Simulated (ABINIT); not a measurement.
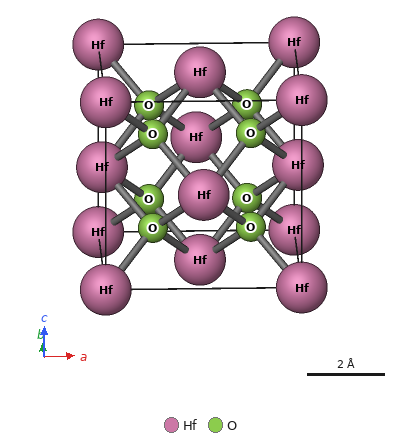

The input geometry (ball-and-stick view of the cell 4 times as large as that of the calculation, set on its symmetry axes, seen at an oblique angle).

## Optical-spectrum calculation of HfO2 (part 1 of 2)

System: HfO2 (3 atoms in the cell).
Method: Kohn-Sham DFT of a periodic cell, PBE, PseudoDojo NC SR PBE v0.4.1 standard, no spin polarisation (ABINIT 10.8.3).

The structure derives from an entry of the Crystallography Open Database.

### What the program printed
```
.Version 10.8.3 of ABINIT
 DATASET    1 : space group Fm -3 m (#225); Bravais cF (face-center cubic)
================================================================================
 Values of the parameters that define the memory need for DATASET  1.
     intxc =       0    ionmov =       0      iscf =       7    lmnmax =       8
     lnmax =       8     mgfft =      40  mpssoang =       4    mqgrid =    3001
     natom =       3  nloc_mem =       1    nspden =       1   nspinor =       1
    nsppol =       1      nsym =      48    n1xccc =    2501    ntypat =       2
    occopt =       1   xclevel =       2
       mpw =        2244          nfft =       64000          nkpt =          28
================================================================================
================================================================================

 DATASET    2 : space group Fm -3 m (#225); Bravais cF (face-center cubic)
================================================================================
 Values of the parameters that define the memory need for DATASET  2.
     intxc =       0    ionmov =       0      iscf =      -2    lmnmax =       8
     lnmax =       8     mgfft =      40  mpssoang =       4    mqgrid =    3001
     natom =       3  nloc_mem =       1    nspden =       1   nspinor =       1
    nsppol =       1      nsym =      48    n1xccc =    2501    ntypat =       2
    occopt =       1   xclevel =       2
       mpw =        2244          nfft =       64000          nkpt =          28
================================================================================
================================================================================

 DATASET    3 : space group Fm -3 m (#225); Bravais cF (face-center cubic)
================================================================================
 Values of the parameters that define the memory need for DATASET  3.
     intxc =       0    ionmov =       0      iscf =       7    lmnmax =       8
     lnmax =       8     mgfft =      40  mpssoang =       4    mqgrid =    3001
     natom =       3  nloc_mem =       1    nspden =       1   nspinor =       1
    nsppol =       1      nsym =      48    n1xccc =    2501    ntypat =       2
    occopt =       1   xclevel =       2
       mpw =        2244          nfft =       64000          nkpt =          28
================================================================================
================================================================================

--------------------------------------------------------------------------------
------------- Echo of variables that govern the present computation ------------
--------------------------------------------------------------------------------
 -outvars: echo values of preprocessed input variables --------
            acell      1.8897261259E+00  1.8897261259E+00  1.8897261259E+00 Bohr
              amu      1.78490000E+02  1.59994000E+01
           diemac      6.00000000E+00
             ecut      3.50000000E+01 Hartree
           getden1          0
           getden2          1
           getden3          0
           getwfk1          0
           getwfk2          0
           getwfk3          2
             iscf1          7
             iscf2         -2
             iscf3          7
              ixc          11
           jdtset        1    2    3
         kptrlatt        6   -6    6     -6    6    6     -6   -6    6
          kptrlen      5.79956948E+01
            natom           3
            nband1         12
            nband2         22
            nband3         18
           nbdbuf1          0
           nbdbuf2          4
           nbdbuf3          0
           ndtset           3
            ngfft          40      40      40
             nkpt          28
            nstep1         80
            nstep2        120
            nstep3         80
             nsym          48
           ntypat           2
        optdriver1          0
        optdriver2          0
        optdriver3          8
           prtden1          1
           prtden2          0
           prtden3          1
        prtebands           0
           prteig           0
           prtevk1          0
           prtevk2          0
           prtevk3          1
            prtwf1          0
            prtwf2          1
            prtwf3          1
            rprim      0.0000000000E+00  2.5575000000E+00  2.5575000000E+00
                       2.5575000000E+00  0.0000000000E+00  2.5575000000E+00
                       2.5575000000E+00  2.5575000000E+00  0.0000000000E+00
           shiftk      5.00000000E-01  5.00000000E-01  5.00000000E-01
          spgroup         225
           tolvrs1     1.00000000E-12
           tolvrs2     0.00000000E+00
           tolvrs3     0.00000000E+00
           tolwfr1     0.00000000E+00
           tolwfr2     1.00000000E-12
           tolwfr3     0.00000000E+00
            typat      1  2  2
         wfk_task1          0
         wfk_task2          0
         wfk_task3          7
           xangst      0.0000000000E+00  0.0000000000E+00  0.0000000000E+00
                       3.8362500000E+00  3.8362500000E+00  3.8362500000E+00
                       1.2787500000E+00  1.2787500000E+00  1.2787500000E+00
            xcart      0.0000000000E+00  0.0000000000E+00  0.0000000000E+00
                       7.2494618505E+00  7.2494618505E+00  7.2494618505E+00
                       2.4164872835E+00  2.4164872835E+00  2.4164872835E+00
             xred      0.0000000000E+00  0.0000000000E+00  0.0000000000E+00
                       7.5000000000E-01  7.5000000000E-01  7.5000000000E-01
                       2.5000000000E-01  2.5000000000E-01  2.5000000000E-01
            znucl       72.00000    8.00000

================================================================================

 chkinp: Checking input parameters for consistency, jdtset=   1.

 chkinp: Checking input parameters for consistency, jdtset=   2.

 chkinp: Checking input parameters for consistency, jdtset=   3.

================================================================================
== DATASET  1 ==================================================================

--- !DatasetInfo
iteration_state: {dtset: 1, }
dimensions: {natom: 3, nkpt: 28, mband: 12, nsppol: 1, nspinor: 1, nspden: 1, mpw: 2244, }
cutoff_energies: {ecut:  35.0, pawecutdg:  -1.0, }
electrons: {nelect:   2.40000000E+01, charge:   0.00000000E+00, occopt:   1.00000000E+00, tsmear:   1.00000000E-02, }
meta: {optdriver: 0, ionmov: 0, optcell: 0, iscf: 7, paral_kgb: 0, }
...

 Exchange-correlation functional for the present dataset will be:
  GGA: Perdew-Burke-Ernzerhof functional - ixc=11
  J.P.Perdew, K.Burke, M.Ernzerhof, PRL 77, 3865 (1996)

 Real(R)+Recip(G) space primitive vectors, cartesian coordinates (Bohr,Bohr^-1):
 R(1)=  0.0000000  4.8329746  4.8329746  G(1)= -0.1034560  0.1034560  0.1034560
 R(2)=  4.8329746  0.0000000  4.8329746  G(2)=  0.1034560 -0.1034560  0.1034560
 R(3)=  4.8329746  4.8329746  0.0000000  G(3)=  0.1034560  0.1034560 -0.1034560
 Unit cell volume ucvol=  2.2577379E+02 bohr^3
 Angles (23,13,12)=  6.00000000E+01  6.00000000E+01  6.00000000E+01 degrees

 getcut: wavevector=  0.0000  0.0000  0.0000  ngfft=  40  40  40
         ecut(hartree)=     35.000   => boxcut(ratio)=   2.19751

--- Pseudopotential description ------------------------------------------------
- pspini: atom type   1  psp file is ./Hf.upf
  72.00000  12.00000  171031                  znucl, zion, pspdat
12 -101130 3 -1 1656                          pspcod,pspxc,lmax,lloc,mmax
     nproj     2     2     2     2

- pspini: atom type   2  psp file is ./O.upf
   8.00000   6.00000  171031                  znucl, zion, pspdat
12 -101130 2 -1 936                           pspcod,pspxc,lmax,lloc,mmax
     nproj     2     2     1     0

   8.24044876E+02                                ecore*ucvol(ha*bohr**3)
--------------------------------------------------------------------------------

================================================================================

--- !BeginCycle
iteration_state: {dtset: 1, }
solver: {iscf: 7, nstep: 80, nline: 4, wfoptalg: 0, }
tolerances: {tolvrs: 1.00E-12, }
...

     iter   Etot(hartree)      deltaE(h)  residm     vres2
 ETOT  1  -89.415725070003    -8.942E+01 3.052E-01 1.132E+03
 ETOT  2  -89.166274621221     2.495E-01 3.093E-03 2.155E+03
 ETOT  3  -89.694973663454    -5.287E-01 5.513E-03 4.610E+01
 ETOT  4  -89.702510599977    -7.537E-03 4.991E-05 6.887E+00
 ETOT  5  -89.703837080811    -1.326E-03 1.102E-05 2.956E-02
 ETOT  6  -89.703844215933    -7.135E-06 1.672E-07 8.770E-04
 ETOT  7  -89.703844386381    -1.704E-07 8.098E-09 2.035E-05
 ETOT  8  -89.703844391469    -5.088E-09 4.747E-10 1.708E-07
 ETOT  9  -89.703844391513    -4.415E-11 5.382E-11 9.728E-09
 ETOT 10  -89.703844391515    -2.160E-12 2.947E-12 1.076E-11
 ETOT 11  -89.703844391516    -1.322E-12 3.648E-13 7.110E-13

 At SCF step   11       vres2   =  7.11E-13 < tolvrs=  1.00E-12 =>converged.

 Cartesian components of stress tensor (hartree/bohr^3)
  sigma(1 1)=  2.15482554E-04  sigma(3 2)=  0.00000000E+00
  sigma(2 2)=  2.15482554E-04  sigma(3 1)=  0.00000000E+00
  sigma(3 3)=  2.15482554E-04  sigma(2 1)=  0.00000000E+00

--- !ResultsGS
iteration_state: {dtset: 1, }
comment   : Summary of ground state results
lattice_vectors:
- [  0.0000000,   4.8329746,   4.8329746, ]
- [  4.8329746,   0.0000000,   4.8329746, ]
- [  4.8329746,   4.8329746,   0.0000000, ]
lattice_lengths: [   6.83486,    6.83486,    6.83486, ]
lattice_angles: [ 60.000,  60.000,  60.000, ] # degrees, (23, 13, 12)
lattice_volume:   2.2577379E+02
convergence: {deltae: -1.322E-12, res2:  7.110E-13, residm:  3.648E-13, diffor: null, }
etotal    :  -8.97038444E+01
entropy   :   0.00000000E+00
fermie    :   2.80750331E-01
cartesian_stress_tensor: # hartree/bohr^3
- [  2.15482554E-04,   0.00000000E+00,   0.00000000E+00, ]
- [  0.00000000E+00,   2.15482554E-04,   0.00000000E+00, ]
- [  0.00000000E+00,   0.00000000E+00,   2.15482554E-04, ]
pressure_GPa:  -6.3397E+00
xred      :
- [  0.0000E+00,   0.0000E+00,   0.0000E+00, Hf]
- [  7.5000E-01,   7.5000E-01,   7.5000E-01,  O]
- [  2.5000E-01,   2.5000E-01,   2.5000E-01,  O]
cartesian_forces: # hartree/bohr
- [  1.48570764E-28,  -1.48570764E-28,  -1.48570764E-28, ]
- [ -2.07999070E-27,   2.97141529E-28,   1.63427841E-27, ]
- [  1.93141994E-27,  -1.48570764E-28,  -1.48570764E-27, ]
force_length_stats: {min:   2.57332113E-28, max:   2.66186407E-27, mean:   1.78682099E-27, }
...

 Integrated electronic density in atomic spheres:
 ------------------------------------------------
 Atom  Sphere_radius  Integrated_density
    1        2.00000          8.27406107
    2        2.00000          6.34109021
    3        2.00000          6.34109021
================================================================================

 ----iterations are completed or convergence reached----
```
